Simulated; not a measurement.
## What a change does: geometry relaxation on NiSi

System: NiSi (P2₁3, 8 atoms in the cell).
Method of run 1: Kohn-Sham DFT of a periodic cell, PBE, built-in PAW, spin-polarised.

The structure derives from a Materials Project entry. Text and figures count atoms from 1; the logs count them from 0 in places.

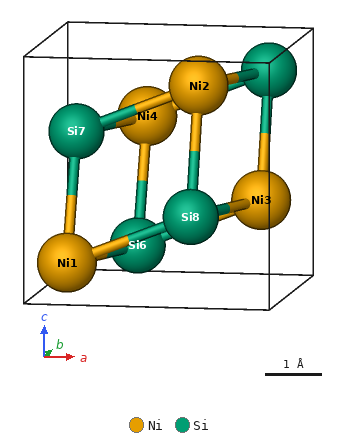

**Figure 1.** The input geometry (ball-and-stick view of the cell of the calculation, seen slightly off an axis; atoms are numbered from 1 in the order of the input). An atom can appear more than once, as a periodic image. Near neighbours in the periodic cell (some may lie outside the picture): Ni has 7 Si at 2.36 to 2.44 Å; Si has 7 Ni at 2.36 to 2.44 Å.

## The input, run 1
```yaml
crystal:
  lattice:
    - [4.503694, 0.0, 0.0]
    - [0.0, 4.503694, 0.0]
    - [0.0, 0.0, 4.503694]
  atoms:
    - { symbol: Ni, position: [0.149504, 0.149504, 0.149504], spin: 1.0 }
    - { symbol: Ni, position: [0.649504, 0.350496, 0.850496], spin: 1.0 }
    - { symbol: Ni, position: [0.850496, 0.649504, 0.350496], spin: 1.0 }
    - { symbol: Ni, position: [0.350496, 0.850496, 0.649504], spin: 1.0 }
    - { symbol: Si, position: [0.84683, 0.84683, 0.84683] }
    - { symbol: Si, position: [0.34683, 0.65317, 0.15317] }
    - { symbol: Si, position: [0.15317, 0.34683, 0.65317] }
    - { symbol: Si, position: [0.65317, 0.15317, 0.34683] }
hamiltonian:
  xc: pbe
  pseudopotentials: { kind: paw }
magnetization:
  spin_polarized: true
kpoints:
  mp_grid: { grid: [6, 6, 6] }
scf:
  occupations: { method: fermi_dirac, width: 0.05 }
output:
  forces: true
  stress: true
  eigenvalues: true
  write_density: true
  write_potential: true
  elf: true
  volumetric_format: npy
relax:
  f_tol: 0.01
  max_steps: 40
  cell: { stress_tol: 0.05 }
```

Command:
```bash
dft run input.yaml --threads 4 --pin off --max-ram 11264MiB --backend cpu --events-out ev --progress --plain --runs-dir out
```

Hardware: 4 threads of Arm Neoverse V1, 24 GiB of memory available, shared host.

## Output, shortened to warnings, some set-up lines, iterations and results (run 1)
```
WARN: the starting moments were not kept: the SCF closed with an absolute magnetisation of 7.9e-7 μB, where they sum to 4 μB in size (4 sites). That is at most 0.1 of that sum. Measured as dr2_m measures the in/out step, that magnetisation stands 1.9e-13 eV from none, at or under the dr2_threshold of 1.0e-7 eV: it is no larger than a step whose dr2_m would equal this threshold. The system may …
Basis set: ecut = 420 eV, 1791 PW (Γ), exchange–correlation on 64×64×64 points (8 copies of the dense FFT grid, shifted against one another)
Symmetry: 12 space group operations
k-points: 24 of 216 (time reversal used)
Initial density: superposition of atomic densities (chi_scale 0.1, normalization cell)
[...]
SCF iter   1: F=—  HF=-25897.753198 eV  |F-HF|=—  |Δ(HF+E_count)|=         —  Δρ=5.81e-2 (↑5.81e-2 ↓2.19e-2)  dr2=1.93e0  dr2_m=9.35e-1  M=1.953 μB ∫|m|=2.613 μB  β_m=0.30  …
SCF iter   2: F=—  HF=-25898.153198 eV  |F-HF|=—  |Δ(HF+E_count)|=   4.00e-1  Δρ=5.48e-2 (↑2.40e-2 ↓5.48e-2)  dr2=1.37e0  dr2_m=1.12e0  M=1.502 μB ∫|m|=2.105 μB  β_m=0.41  …
SCF iter   3: F=—  HF=-25901.643316 eV  |F-HF|=—  |Δ(HF+E_count)|=    3.49e0  Δρ=4.77e-2 (↑2.33e-2 ↓4.77e-2)  dr2=1.08e0  dr2_m=9.57e-1  M=1.156 μB ∫|m|=1.682 μB  β_m=0.19  …
SCF iter   4: F=—  HF=-25903.261093 eV  |F-HF|=—  |Δ(HF+E_count)|=    1.62e0  Δρ=3.45e-2 (↑2.50e-2 ↓3.45e-2)  dr2=4.90e-1  dr2_m=6.81e-1  M=0.951 μB ∫|m|=1.399 μB  β_m=0.28  …
SCF iter   5: F=—  HF=-25904.666371 eV  |F-HF|=—  |Δ(HF+E_count)|=    1.41e0  Δρ=2.45e-2 (↑2.45e-2 ↓8.50e-3)  dr2=2.89e-1  dr2_m=1.76e-1  M=0.665 μB ∫|m|=0.894 μB  β_m=0.88  …
[... 45 lines ...]
SCF iter   7: F=—  HF=-25905.339181 eV  |F-HF|=—  |Δ(HF+E_count)|=  6.91e-11  Δρ=3.99e-7 (↑3.99e-7 ↓3.99e-7)  dr2=5.08e-10  dr2_m=7.27e-16  M=0.000 μB ∫|m|=0.000 μB  β_m=0.93 …
SCF iter   8: F=—  HF=-25905.339181 eV  |F-HF|=—  |Δ(HF+E_count)|=  3.60e-10  Δρ=7.89e-8 (↑7.89e-8 ↓7.89e-8)  dr2=2.03e-11  dr2_m=1.70e-17  M=0.000 μB ∫|m|=0.000 μB  β_m=0.96 …
SCF iter   9: F=-25905.339181 eV  HF=-25905.339181 eV  |F-HF|=3.64e-12  |Δ(HF+E_count)|=  1.82e-11  Δρ=4.52e-8 (↑4.52e-8 ↓4.52e-8)  dr2=6.17e-12  dr2_m=1.95e-18  M=0.000 μB …
SCF 5 converged in 9 iterations: F = -25905.339181 eV  dr2 = 6.17e-12
relax step   5: F+E_penalty+E_count = -25905.33918078 eV  Δ(F+E_penalty+E_count) = -2.677e-4 eV  max|allowed force component| = 4.567e-3 eV/Å  Δτ_max = 0.0000 Å  P = +0.007 …
basis re-selected at this cell: Δ(F+E_penalty+E_count) = -2.677e-4 eV, ΔP = -0.001 GPa vs the last step (what re-selecting the basis moved, of the pressure what is left beyond the Pulay correction that the steps carried, after the strain that the cell walked since its last selection, with what the …
SCF converged after 9 iterations
Magnetization: 0.0000 μB (44.0000 up, 44.0000 down)
Absolute magnetization: 0.0000 μB (∫|ρ↑−ρ↓|, with the PAW one-centre terms)
Spin contamination: 0.0000 ħ² per cell (⟨S²⟩ above its minimum at these occupations)
Per-site moments (μB) at R_I (Å): [(1.3127809111166235e-10, 0.9758199440288268), (1.3127815990518857e-10, 0.9758199440288275), (1.3127807217202866e-10, 0.9758199440288275), (1.312786005492047e-10, 0.9758199440288275), (3.755236944550299e-11, 0.9758199440288268), (3.755206154486891e-11, …
Free energy (F): -25905.339181 eV
Harris-Foulkes:  -25905.339181 eV  (|F-HF|=3.64e-12)
Internal energy: -25905.315125 eV  (E = F + TS)
E sigma→0 (E₀):  -25905.327153 eV
Entropy (-TS):   -0.024055 eV (-3.007 meV/atom)
Fermi energy:    16.242895 eV
--- Per-component energies (eV) ---
  E_band       = -1198.054626
  E_kinetic    = 1313.656794
  E_local      = -17386.552964  (includes V_loc(G=0)·N_el)
  E_nonlocal   = 2648.039496
  E_hartree    = 7495.579430
  E_xc         = -568.871425
  E_vxc        = -636.710550  (∫ρ·V_xc dr)
  E_paw        = -8578.406561  (= ΣΔE_a)
  E_vpaw       = -2127.648780  (= ΣTr[D̂ρ^β])
  E_aug_tail   = 0.002099  (compensation charges beyond the density's cutoff)
  E_ewald      = -10828.761995
  E_smearing   = -0.024055  (= −TS)
  E_closure    = -0.000000  (closes the sum)
  Σ components = -25905.339181   (vs F -25905.339181, Δ=0.00e0)
--- Forces (eV/Å), atoms counted from 1 ---
  atom   1  Ni    -0.00456698    -0.00456698    -0.00456698
  atom   2  Ni    -0.00456698     0.00456698     0.00456698
  atom   3  Ni     0.00456698    -0.00456698     0.00456698
  atom   4  Ni     0.00456698     0.00456698    -0.00456698
  atom   5  Si    -0.00261263    -0.00261263    -0.00261263
  atom   6  Si    -0.00261263     0.00261263     0.00261263
  atom   7  Si     0.00261263    -0.00261263     0.00261263
  atom   8  Si     0.00261263     0.00261263    -0.00261263
[...]
```

For run 2 the input was changed thus:
```diff
-  xc: pbe
+  xc: revpbe
+  dispersion: d4
-  write_density: true
-  write_potential: true
-  elf: true
-  volumetric_format: npy
```

Predict how the results change.

The total energies belong to different models, so their difference says nothing on which is more stable or more accurate. The volume per atom goes from 11.53 to 10.97 Å³. The functional changes from PBE to revPBE. The SCF takes 47 iterations over all geometry steps against 45.

## Output, shortened to warnings, some set-up lines, iterations and results (run 2)
```
WARN: the starting moments were not kept: the SCF closed with an absolute magnetisation of 8.8e-7 μB, where they sum to 4 μB in size (4 sites). That is at most 0.1 of that sum. Measured as dr2_m measures the in/out step, that magnetisation stands 2.1e-13 eV from none, at or under the dr2_threshold of 1.0e-7 eV: it is no larger than a step whose dr2_m would equal this threshold. The system may …
Basis set: ecut = 420 eV, 1791 PW (Γ), exchange–correlation on 64×64×64 points (8 copies of the dense FFT grid, shifted against one another)
Symmetry: 12 space group operations
k-points: 24 of 216 (time reversal used)
Initial density: superposition of atomic densities (chi_scale 0.1, normalization cell)
[...]
SCF iter   1: F=—  HF=-25927.710510 eV  |F-HF|=—  |Δ(HF+E_count)|=         —  Δρ=5.59e-2 (↑5.59e-2 ↓2.32e-2)  dr2=1.73e0  dr2_m=9.37e-1  M=1.947 μB ∫|m|=2.617 μB  β_m=0.30  …
SCF iter   2: F=—  HF=-25928.320874 eV  |F-HF|=—  |Δ(HF+E_count)|=   6.10e-1  Δρ=5.45e-2 (↑2.43e-2 ↓5.45e-2)  dr2=1.37e0  dr2_m=1.11e0  M=1.500 μB ∫|m|=2.117 μB  β_m=0.44  …
SCF iter   3: F=—  HF=-25932.138962 eV  |F-HF|=—  |Δ(HF+E_count)|=    3.82e0  Δρ=4.57e-2 (↑2.39e-2 ↓4.57e-2)  dr2=9.95e-1  dr2_m=9.24e-1  M=1.110 μB ∫|m|=1.648 μB  β_m=0.19  …
SCF iter   4: F=—  HF=-25933.545308 eV  |F-HF|=—  |Δ(HF+E_count)|=    1.41e0  Δρ=3.38e-2 (↑2.47e-2 ↓3.38e-2)  dr2=4.88e-1  dr2_m=6.56e-1  M=0.921 μB ∫|m|=1.374 μB  β_m=0.31  …
SCF iter   5: F=—  HF=-25934.911651 eV  |F-HF|=—  |Δ(HF+E_count)|=    1.37e0  Δρ=2.34e-2 (↑2.34e-2 ↓7.19e-3)  dr2=2.91e-1  dr2_m=1.45e-1  M=0.602 μB ∫|m|=0.816 μB  β_m=0.88  …
[... 47 lines ...]
SCF iter   7: F=—  HF=-25935.463082 eV  |F-HF|=—  |Δ(HF+E_count)|=   5.38e-8  Δρ=9.00e-8 (↑8.20e-8 ↓9.00e-8)  dr2=1.29e-11  dr2_m=2.80e-14  M=0.000 μB ∫|m|=0.000 μB  β_m=0.94 …
SCF iter   8: F=—  HF=-25935.463082 eV  |F-HF|=—  |Δ(HF+E_count)|=  5.64e-10  Δρ=4.40e-8 (↑4.40e-8 ↓4.03e-8)  dr2=5.56e-12  dr2_m=4.86e-15  M=0.000 μB ∫|m|=0.000 μB  β_m=0.97 …
SCF iter   9: F=-25935.463082 eV  HF=-25935.463082 eV  |F-HF|=1.46e-11  |Δ(HF+E_count)|=  3.64e-11  Δρ=9.95e-8 (↑9.95e-8 ↓9.86e-8)  dr2=2.72e-11  dr2_m=2.20e-16  M=0.000 μB …
SCF 5 converged in 9 iterations: F = -25935.463082 eV  dr2 = 2.72e-11
relax step   5: F+E_penalty+E_count = -25935.46308207 eV  Δ(F+E_penalty+E_count) = +1.455e-3 eV  max|allowed force component| = 1.620e-3 eV/Å  Δτ_max = 0.0000 Å  P = +0.024 …
basis re-selected at this cell: Δ(F+E_penalty+E_count) = +1.455e-3 eV, ΔP = +0.016 GPa vs the last step (what re-selecting the basis moved, of the pressure what is left beyond the Pulay correction that the steps carried, after the strain that the cell walked since its last selection, with what the …
SCF converged after 9 iterations
Magnetization: 0.0000 μB (44.0000 up, 44.0000 down)
Absolute magnetization: 0.0000 μB (∫|ρ↑−ρ↓|, with the PAW one-centre terms)
Spin contamination: 0.0000 ħ² per cell (⟨S²⟩ above its minimum at these occupations)
Per-site moments (μB) at R_I (Å): [(2.54211571110467e-9, 0.9601720579872655), (2.542116110472907e-9, 0.9601720579872652), (2.5421160019297014e-9, 0.9601720579872652), (2.542115931066273e-9, 0.9601720579872652), (8.092624530389806e-10, 0.9601720579872655), (8.092624917498555e-10, …
Free energy (F): -25935.463082 eV
Harris-Foulkes:  -25935.463082 eV  (|F-HF|=1.46e-11)
Internal energy: -25935.440008 eV  (E = F + TS)
E sigma→0 (E₀):  -25935.451545 eV
Entropy (-TS):   -0.023074 eV (-2.884 meV/atom)
Fermi energy:    17.420558 eV
--- Per-component energies (eV) ---
  E_band       = -1120.437999
  E_kinetic    = 1322.145864
  E_local      = -17093.676254  (includes V_loc(G=0)·N_el)
  E_nonlocal   = 2643.864076
  E_hartree    = 7385.257488
  E_xc         = -573.071926
  E_vxc        = -641.566494  (∫ρ·V_xc dr)
  E_paw        = -8599.804280  (= ΣΔE_a)
  E_vpaw       = -2121.723494  (= ΣTr[D̂ρ^β])
  E_aug_tail   = 0.002431  (compensation charges beyond the density's cutoff)
  E_ewald      = -11012.597708
  E_disp       = -7.357910  (pairwise vdW)
  E_core_change = -0.201789  (= ΣΔE_core)
  E_smearing   = -0.023074  (= −TS)
  E_closure    = -0.000000  (closes the sum)
  Σ components = -25935.463082   (vs F -25935.463082, Δ=0.00e0)
--- Forces (eV/Å), atoms counted from 1 ---
  atom   1  Ni     0.00161956     0.00161956     0.00161956
  atom   2  Ni     0.00161956    -0.00161956    -0.00161956
  atom   3  Ni    -0.00161956     0.00161956    -0.00161956
[...]
```

## The two runs side by side

| quantity | run 1 | run 2 |
| --- | --- | --- |
| outcome | converged | converged |
| free energy per atom (eV) | −3238.1674 | −3241.9329 |
| energy per atom, smearing taken to zero (eV) | −3238.1659 | −3241.9314 |
| gap on the mesh (eV) | 0.00 | 0.00 |
| net moment of the cell (μB) | 0.00 | 0.00 |
| absolute moment of the cell (μB) | 0.00 | 0.00 |
| pressure (GPa) | 0.01 | 0.02 |
| volume per atom (Å³) | 11.53 | 10.97 |
| largest force (eV/Å) | 0.008 | 0.003 |
| SCF iterations | 45 | 47 |
| irreducible k-points | 24 | 24 |
| wall time (shared host) | 54 s | 52 s |

For both runs: Warnings: starting moments were lost or changed. For run 2: Points of doubt noted for this run: forces on files of another functional.
